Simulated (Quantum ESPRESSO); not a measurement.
**Run report: NaI, geometry relaxation (part 2 of 2)**

Continued. System: NaI (Immm, 2 atoms in the cell). Method: Kohn-Sham DFT of a periodic cell, WC with D2, JTH 2.0 LDA, no spin polarisation (Quantum ESPRESSO 7.5); cutoff 612.26 eV, 7×7×7 k-mesh, fermi-dirac of 0.05 eV. The structure derives from an entry of the Crystallography Open Database.

## Log, continued
```
   -48.5546 -20.6360 -20.6344 -20.6342  -8.9475  -0.1121   0.7022   1.0627
     6.5266   7.5567  10.9971  11.8865  12.3797  14.4536

          k =-0.1005 0.1010 0.1010 (  2334 PWs)   bands (ev):

   -48.5547 -20.6337 -20.6326 -20.6322  -9.2827   1.1603   1.6569   1.6835
     5.9104   9.2114   9.7744   9.8497  11.0724  11.0999

          k =-0.0000 0.2010 0.0010 (  2326 PWs)   bands (ev):

   -48.5546 -20.6336 -20.6327 -20.6323  -9.2658   1.1453   1.5710   1.5717
     6.1415   8.7905  10.0824  10.1158  10.1161  11.8693

          k = 0.1005 0.3010-0.0990 (  2332 PWs)   bands (ev):

   -48.5546 -20.6346 -20.6333 -20.6328  -9.1642   0.4501   1.4251   1.4403
     6.9335   8.5288   9.1977  10.2455  11.0262  12.2720

          k = 0.2010 0.4010-0.1990 (  2335 PWs)   bands (ev):

   -48.5546 -20.6364 -20.6336 -20.6330  -9.0490  -0.1680   1.2364   1.3554
     7.1777   8.6151   9.5383   9.7918  12.2273  13.3103

          k =-0.4020-0.1990 0.4010 (  2338 PWs)   bands (ev):

   -48.5546 -20.6369 -20.6340 -20.6330  -9.0110  -0.3404   1.1019   1.3965
     7.2310   8.5290   9.5145  10.3214  12.8094  13.1278

          k =-0.3015-0.0990 0.3010 (  2338 PWs)   bands (ev):

   -48.5546 -20.6362 -20.6337 -20.6326  -9.0828   0.0023   1.1373   1.5266
     7.2840   8.9090   9.2645   9.6279  11.3305  13.2393

          k =-0.2010 0.0010 0.2010 (  2323 PWs)   bands (ev):

   -48.5546 -20.6345 -20.6330 -20.6322  -9.2039   0.6515   1.3755   1.6554
     6.6749   8.8218   9.6050  10.1614  10.2099  11.9837

          k = 0.3015 0.1010 0.1010 (  2336 PWs)   bands (ev):

   -48.5546 -20.6352 -20.6331 -20.6326  -9.1619   0.4605   1.4005   1.4418
     6.9230   8.5478   9.1810  10.2023  11.0493  12.2448

          k = 0.4020 0.2010 0.0010 (  2339 PWs)   bands (ev):

   -48.5546 -20.6360 -20.6339 -20.6329  -9.0667   0.1338   0.9944   1.3558
     7.5597   8.3462   8.6635  10.5912  11.3483  13.8064

          k =-0.2010-0.3990 0.6011 (  2321 PWs)   bands (ev):

   -48.5546 -20.6361 -20.6343 -20.6332  -8.9884  -0.0922   0.7260   1.2166
     7.8505   8.1188   9.2937  10.3558  12.2943  13.3808

          k =-0.1005-0.2990 0.5011 (  2325 PWs)   bands (ev):

   -48.5546 -20.6358 -20.6342 -20.6336  -8.9898  -0.0862   0.7196   1.2200
     7.8260   8.1516   9.3461  10.3433  12.2900  13.3407

          k = 0.0000-0.1990 0.4010 (  2339 PWs)   bands (ev):

   -48.5546 -20.6355 -20.6338 -20.6334  -9.0698   0.1378   0.9889   1.3673
     7.5712   8.3561   8.6898  10.6113  11.3760  13.7569

          k = 0.5026 0.1010 0.1010 (  2343 PWs)   bands (ev):

   -48.5546 -20.6362 -20.6343 -20.6333  -9.0120   0.0042   0.9801   1.1177
     6.9011   7.8579   9.6599  11.0879  12.3619  13.9366

          k =-0.1005-0.4990 0.7011 (  2334 PWs)   bands (ev):

   -48.5546 -20.6359 -20.6347 -20.6339  -8.9592  -0.0235   0.7302   0.9442
     6.9992   7.9520   9.8368  11.1742  12.8993  13.9838

          k = 0.0000-0.3990 0.6011 (  2319 PWs)   bands (ev):

   -48.5546 -20.6352 -20.6348 -20.6341  -8.9493   0.2194   0.2824   0.9898
     7.4693   8.6561   9.5911  10.0172  12.7758  13.4536

          k =-0.7036 0.1010 0.1010 (  2330 PWs)   bands (ev):

   -48.5546 -20.6359 -20.6351 -20.6336  -8.9459  -0.1103   0.7482   1.0024
     6.4987   7.6074  10.9884  11.8259  12.4096  14.4373

          k =-0.2010 0.2020 0.2020 (  2345 PWs)   bands (ev):

   -48.5546 -20.6363 -20.6329 -20.6323  -9.1513   0.2133   1.5366   1.5583
     6.6389   9.3703   9.5255   9.5784  11.6052  11.6815

          k =-0.1005 0.3020 0.1020 (  2330 PWs)   bands (ev):

   -48.5546 -20.6354 -20.6330 -20.6324  -9.1609   0.4551   1.4171   1.4299
     6.9225   8.5238   9.1592  10.2360  11.0235  12.2728

          k =-0.0000 0.4021 0.0020 (  2339 PWs)   bands (ev):

   -48.5546 -20.6354 -20.6334 -20.6334  -9.1011   0.3111   1.2440   1.2440
     6.9560   7.7798   9.4049  11.2894  11.2913  12.5722

          k = 0.1005 0.5021-0.0980 (  2342 PWs)   bands (ev):

   -48.5546 -20.6360 -20.6342 -20.6336  -9.0141   0.0037   0.9589   1.1486
     6.9233   7.8353   9.6823  11.1362  12.3189  13.9241

          k =-0.5026-0.0980 0.5021 (  2327 PWs)   bands (ev):

   -48.5546 -20.6358 -20.6349 -20.6333  -8.9662  -0.0407   0.5374   1.1943
     7.1446   8.5478   9.8376  10.5484  12.0351  13.4375

          k =-0.4020 0.0020 0.4021 (  2330 PWs)   bands (ev):

   -48.5546 -20.6363 -20.6345 -20.6329  -8.9962   0.0213   0.5306   1.3542
     7.6727   8.7251   9.3063  10.0617  11.8774  12.6277

          k =-0.3015 0.1020 0.3020 (  2338 PWs)   bands (ev):

   -48.5546 -20.6366 -20.6333 -20.6326  -9.0793   0.0142   1.1141   1.5199
     7.2612   8.8730   9.3151   9.6087  11.3647  13.1769

          k = 0.0000 0.2020 0.2020 (  2315 PWs)   bands (ev):

   -48.5546 -20.6348 -20.6327 -20.6319  -9.2015   0.6552   1.3809   1.6354
     6.6700   8.8263   9.6136  10.1195  10.1560  12.0111

          k = 0.2010 0.4021 0.0020 (  2337 PWs)   bands (ev):

   -48.5546 -20.6361 -20.6338 -20.6329  -9.0667   0.1340   0.9947   1.3552
     7.5611   8.3442   8.6629  10.5908  11.3500  13.8054

          k =-0.4020-0.1980 0.6021 (  2331 PWs)   bands (ev):

   -48.5546 -20.6360 -20.6347 -20.6332  -8.9880  -0.0851   0.7200   1.2110
     7.8273   8.1307   9.3290  10.3561  12.3151  13.3350

          k = 0.4020 0.2020 0.2020 (  2338 PWs)   bands (ev):

   -48.5546 -20.6371 -20.6333 -20.6327  -9.0433  -0.1579   1.2286   1.3253
     7.1472   8.5970   9.5818   9.7370  12.2393  13.2907

          k =-0.2010-0.3980 0.8021 (  2334 PWs)   bands (ev):

   -48.5546 -20.6366 -20.6343 -20.6332  -8.9848  -0.0791   0.7134   1.1978
     7.7867   8.1194   9.3819  10.3158  12.3264  13.3468

          k =-0.1005-0.2980 0.7021 (  2321 PWs)   bands (ev):

   -48.5546 -20.6356 -20.6350 -20.6336  -8.9474   0.2215   0.2887   0.9726
     7.4473   8.6714   9.5808  10.0320  12.7635  13.4409

          k = 0.0000-0.1980 0.6021 (  2339 PWs)   bands (ev):

   -48.5546 -20.6358 -20.6345 -20.6343  -8.9606  -0.0196   0.7297   0.9440
     7.0065   7.9552   9.8905  11.1290  12.9038  13.9614

          k =-0.8041 0.2020 0.2020 (  2323 PWs)   bands (ev):

   -48.5546 -20.6363 -20.6347 -20.6330  -8.9622  -0.0352   0.5412   1.1658
     7.1121   8.5706   9.8406  10.4913  12.0753  13.4436

          k =-0.7036 0.3020 0.1020 (  2323 PWs)   bands (ev):

   -48.5546 -20.6357 -20.6352 -20.6334  -8.9456   0.2239   0.2944   0.9558
     7.4237   8.6901   9.5757  10.0395  12.7527  13.4284

          k =-0.3015 0.3030 0.3030 (  2342 PWs)   bands (ev):

   -48.5546 -20.6379 -20.6331 -20.6325  -9.0393  -0.3843   1.4468   1.4649
     6.6768   9.1474   9.2002  10.3651  11.9907  13.3121

          k =-0.2010 0.4031 0.2030 (  2339 PWs)   bands (ev):

   -48.5546 -20.6373 -20.6334 -20.6327  -9.0426  -0.1649   1.2200   1.3442
     7.1523   8.5654   9.5325   9.7666  12.2196  13.2634

          k =-0.1005 0.5031 0.1030 (  2339 PWs)   bands (ev):

   -48.5546 -20.6366 -20.6338 -20.6334  -9.0112  -0.0033   0.9640   1.1441
     6.9131   7.8221   9.6318  11.1009  12.3642  13.9688

          k = 0.0000 0.6031 0.0030 (  2340 PWs)   bands (ev):

   -48.5546 -20.6364 -20.6341 -20.6340  -8.9680  -0.1442   1.0135   1.0136
     6.3283   7.2391  11.0291  12.7063  12.7079  13.4413

          k =-0.6031 0.0030 0.6031 (  2332 PWs)   bands (ev):

   -48.5546 -20.6362 -20.6346 -20.6338  -8.9465  -0.1113   0.7251   1.0323
     6.5140   7.5803  10.9896  11.8568  12.3949  14.4452

          k =-0.5026 0.1030 0.5031 (  2326 PWs)   bands (ev):

   -48.5546 -20.6366 -20.6342 -20.6333  -8.9633  -0.0433   0.5358   1.1898
     7.1347   8.5150   9.8239  10.5188  12.0797  13.4994

          k =-0.4020 0.2030 0.4031 (  2342 PWs)   bands (ev):

   -48.5546 -20.6376 -20.6335 -20.6329  -9.0045  -0.3334   1.0787   1.3852
     7.2006   8.4794   9.4881  10.3716  12.7453  13.1972

          k =-0.1005 0.3030 0.3030 (  2343 PWs)   bands (ev):

   -48.5546 -20.6369 -20.6335 -20.6323  -9.0771   0.0085   1.1295   1.5032
     7.2609   8.8879   9.2847   9.5674  11.3012  13.1985

          k = 0.0000 0.4031 0.2030 (  2345 PWs)   bands (ev):

   -48.5546 -20.6366 -20.6339 -20.6326  -9.0635   0.1300   1.0006   1.3434
     7.5511   8.3325   8.6372  10.5709  11.3195  13.8588

          k =-0.5026-0.0970 0.7031 (  2332 PWs)   bands (ev):

   -48.5546 -20.6362 -20.6344 -20.6339  -8.9591  -0.0236   0.7319   0.9423
     7.0013   7.9492   9.8361  11.1736  12.8982  13.9848

          k =-0.4020 0.0030 0.6031 (  2326 PWs)   bands (ev):

   -48.5546 -20.6359 -20.6348 -20.6338  -8.9474   0.2210   0.2890   0.9727
     7.4473   8.6720   9.5829  10.0280  12.7573  13.4483

          k =-0.3015 0.1030 0.5031 (  2326 PWs)   bands (ev):

   -48.5546 -20.6368 -20.6338 -20.6332  -8.9850  -0.0863   0.7196   1.2030
     7.8105   8.1066   9.3444  10.3163  12.3041  13.3921

          k =-0.9046 0.3030 0.3030 (  2345 PWs)   bands (ev):

   -48.5546 -20.6377 -20.6338 -20.6326  -9.0037  -0.3329   1.0895   1.3687
     7.1987   8.5012   9.4521  10.3699  12.8000  13.1323

          k =-0.8041 0.4031 0.2030 (  2336 PWs)   bands (ev):

   -48.5546 -20.6369 -20.6342 -20.6331  -8.9833  -0.0854   0.7200   1.1944
     7.8119   8.0866   9.3275  10.3274  12.3274  13.3921

          k =-0.7036 0.5031 0.1030 (  2326 PWs)   bands (ev):

   -48.5546 -20.6363 -20.6344 -20.6335  -8.9576  -0.0274   0.7344   0.9401
     6.9963   7.9436   9.7832  11.2179  12.8933  14.0070

          k =-0.7036 0.3030 0.3030 (  2333 PWs)   bands (ev):

   -48.5546 -20.6368 -20.6344 -20.6327  -8.9922   0.0205   0.5363   1.3317
     7.6479   8.7408   9.2903  10.0102  11.8424  12.7105

     the Fermi energy is     2.9521 ev

!    total energy              =    -486.26325128 Ry
     total all-electron energy =      -486.263251 Ry
     estimated scf accuracy    <          3.6E-10 Ry
     smearing contrib. (-TS)   =      -0.00000000 Ry
     internal energy E=F+TS    =    -486.26325128 Ry

     The total energy is F=E-TS. E is the sum of the following terms:
     one-electron contribution =     -85.05765336 Ry
     hartree contribution      =      40.29467417 Ry
     xc contribution           =     -20.58324148 Ry
     ewald contribution        =     -59.95416320 Ry
     Dispersion Correction     =      -0.05208663 Ry
     one-center paw contrib.   =    -360.91078078 Ry

     convergence has been achieved in   7 iterations

     negative rho (up, down):  4.554E-03 0.000E+00

     Forces acting on atoms (cartesian axes, Ry/au):

     atom    1 type  1   force =     0.00000000    0.00000000    0.00000000
     atom    2 type  2   force =     0.00000000    0.00000000    0.00000000

     Total force =     0.000000     Total SCF correction =     0.000000

     Computing stress (Cartesian axis) and pressure

     negative rho (up, down):  4.554E-03 0.000E+00
          total   stress  (Ry/bohr**3)                   (kbar)     P=      -24.68
  -0.00016789   0.00000000  -0.00000000          -24.70        0.00       -0.00
   0.00000000  -0.00016771   0.00000405            0.00      -24.67        0.60
  -0.00000000   0.00000405  -0.00016771           -0.00        0.60      -24.67

     BFGS Geometry Optimization
     Energy error            =      0.0E+00 Ry
     Gradient error          =      0.0E+00 Ry/Bohr

     bfgs converged in   1 scf cycles and   0 bfgs steps
     (criteria: energy <  1.0E-05 Ry, force <  1.0E-04 Ry/Bohr)

     End of BFGS Geometry Optimization

     Final energy             =    -486.2632512779 Ry
Begin final coordinates

ATOMIC_POSITIONS (crystal)
I                0.5000000000        0.5000000000        0.5000000000
Na               0.0000000000        0.0000000000        0.0000000000
End final coordinates

=------------------------------------------------------------------------------=
   JOB DONE.
=------------------------------------------------------------------------------=
```

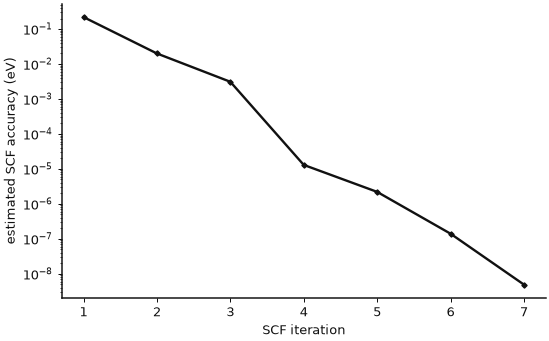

Fig. 1: Convergence of the self-consistent field: estimated SCF accuracy against the iteration. The field takes 7 iterations in all.

The run was set up as follows.

## Input
```
&CONTROL
  calculation = 'relax'
  prefix = 'pwscf'
  outdir = './tmp'
  pseudo_dir = './pseudo'
  tprnfor = .true.
  tstress = .true.
  disk_io = 'low'
  nstep = 40
  forc_conv_thr = 0.0001
  etot_conv_thr = 1d-05
/
&SYSTEM
  ibrav = 0
  nat = 2
  ntyp = 2
  ecutwfc = 45
  ecutrho = 270
  nbnd = 14
  input_dft = 'wc'
  occupations = 'smearing'
  smearing = 'fd'
  degauss = 0.00367493
  vdw_corr = 'grimme-d2'
/
&ELECTRONS
  conv_thr = 4d-10
  electron_maxstep = 120
  mixing_beta = 0.5
/
&IONS
  ion_dynamics = 'bfgs'
/
ATOMIC_SPECIES
I    126.9045 I.LDA_PW-JTH.UPF
Na    22.9898 Na.LDA_PW-JTH.UPF
CELL_PARAMETERS angstrom
   0.0000000000    3.2202180000    3.2202180000
   3.2364000000   -0.0161820000    3.2364000000
   3.2364000000    3.2364000000   -0.0161820000
ATOMIC_POSITIONS crystal
I      0.5000000000    0.5000000000    0.5000000000
Na     0.0000000000    0.0000000000    0.0000000000
K_POINTS automatic
7 7 7 0 0 0
```

Launched with:
```bash
OMP_NUM_THREADS=1 pw.x -in pw.in > pw.out
```

## Summary

| quantity | value |
| --- | --- |
| outcome | converged |
| space group (tolerance 0.01 Å) | Immm (71) |
| electrons treated | 16 |
| free energy | −6615.9486 eV |
| Fermi energy | 2.952 eV |
| gap on the k-point mesh | 3.50 eV |
| pressure | −2.47 GPa |
| final volume | 67.80 Å³ |
| largest force (length of the vector) | under 0.001 eV/Å |
| hardware | 1 thread of AMD EPYC (Zen 3), 24 GiB of memory available, shared host |
| wall time | 20 s |
| peak memory | 0.1 GiB |

## Notes

Further notes kept with the run: potentials made for another functional; D2 scale of PBE kept for another functional. Notes on the run: negative rho. Points of doubt noted for this run: d2 scale of pbe kept for another functional; potentials made for another functional.
